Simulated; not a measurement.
# Se: what the fields show

```
CELL_PARAMETERS angstrom
4.20001 0.00000 0.00000
-2.10000 3.63731 0.00000
0.00000 0.00000 5.02113
ATOMIC_POSITIONS crystal
Se 0.23949 0.00000 0.16667
Se 0.00000 0.23949 0.83333
Se 0.76051 0.76051 0.50000
```

Space group P3₂21; changed on purpose from its base cell (biaxial strain in the a-b plane, c and atoms relaxed: +4.0 %).

Level of theory: DFT PBEsol, scalar-relativistic, plane waves, PAW.

The density is the valence pseudo-density of a PAW calculation; it isn't the true density close to the nuclei.

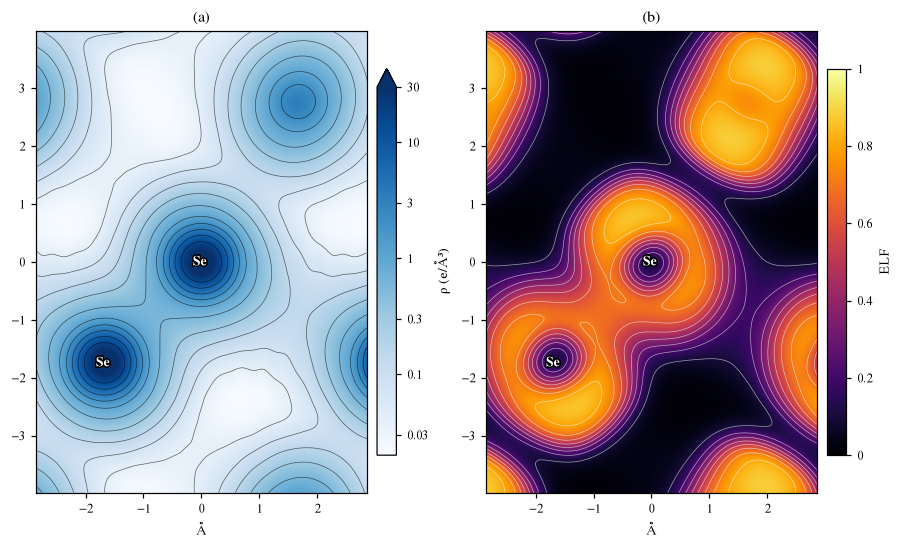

Figure 1. (a) valence electron density; (b) electron localisation function on the (110) plane of the conventional cell.

> What does the map show?

- The plane passes through Se nuclei.
- Atoms just off the plane (Se, 0.6 Å away) can leave unmarked features too.
- Se–Se (2.42 Å): ρ at the midpoint is about 0.61 e/Å³; the ELF peaks at about 0.70 between the atoms.
- Between the atoms the lowest density in this plane is 0.02 e/Å³.
- The ELF also peaks beside Se, away from the bonds: lone-pair regions.

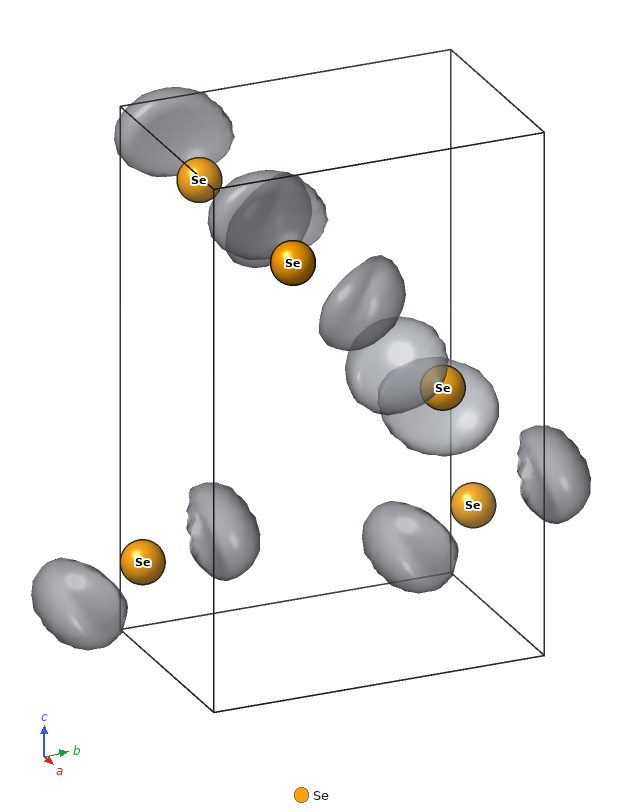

Figure 2. Isosurface of the ELF at 0.85 (grey), seen slightly off an axis. Core shells and regions of very low density are left out.

> What do the ELF domains correspond to?

The surface consists of six lobes on Se, pointing away from the bonds (lone pairs, which may merge into one lobe), counted in one cell of 3 atoms. Any copies at cell faces, edges or corners count once.

> Does the calculation make it a metal, or give it a gap?

It is gapped, with a Kohn–Sham gap of 0.72 eV at the computed k-points (the band edges may lie off the mesh, which would make the gap smaller).

Cost: the PBEsol cell relaxation behind this (3 atoms in its input) took 4.3 min on one thread of Arm Neoverse N1, with a peak memory of 0.48 GiB. The command was `dft run input.yaml --threads 1 --pin off --max-ram 2560MiB --backend cpu --events-out ev --progress --plain --runs-dir out`. The host was shared with other jobs. The program was a development build.
